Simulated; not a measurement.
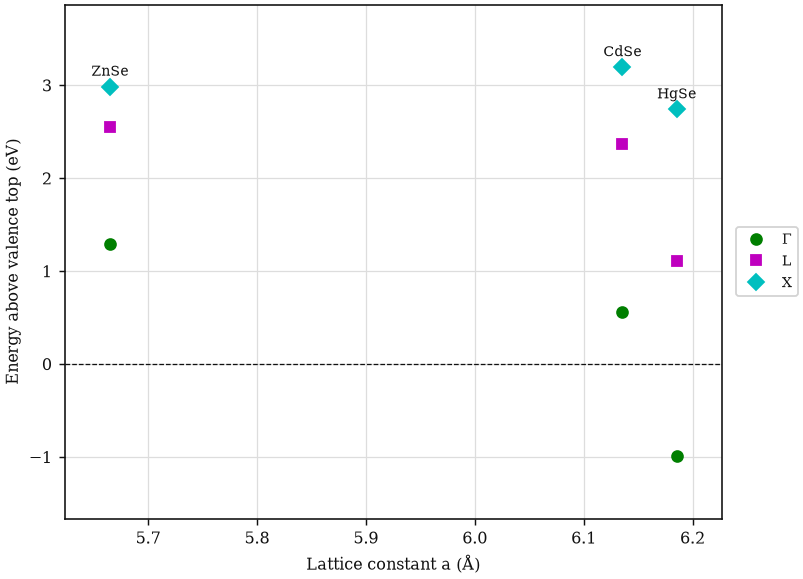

Lowest conduction level at each named k point, counted from the valence-band top at Γ, for three zincblende crystals against the lattice constant, each in a cell relaxed with r2SCAN. A negative value at Γ means that the s-like level, then filled, lies under the p-like triplet: the bands are inverted and there is no gap. All by the program with PBE, without spin-orbit coupling, no moments; potentials: built-in PAW set.

**How does the value at Γ change from Zn to Hg?**

ZnSe 1.29, CdSe 0.56 and HgSe −0.99 eV: it falls at each step to the heavier element.

| compound | a (Å) | k mesh | Γ (eV) | L (eV) | X (eV) |
| --- | --- | --- | --- | --- | --- |
| ZnSe | 5.665 | 8×8×8 | 1.29 | 2.55 | 2.99 |
| CdSe | 6.136 | 8×8×8 | 0.56 | 2.36 | 3.20 |
| HgSe | 6.185 | 8×8×8 | −0.99 | 1.11 | 2.74 |

Spin-orbit coupling is left out, which matters for Hg and Se. LDA, GGA and most meta-GGA functionals understate gaps. The usual form of CdSe is wurtzite, though both occur.

Wall-clock times with 2 atoms in the input: PBE single point (2 runs), 1.4 s each on 4 threads; PBE band structure, 4.6 s on 2 threads. They ran on various Arm Neoverse and Intel Xeon processors. Each time covers all that its run computed. The hosts were shared with other jobs. The program was a development build.
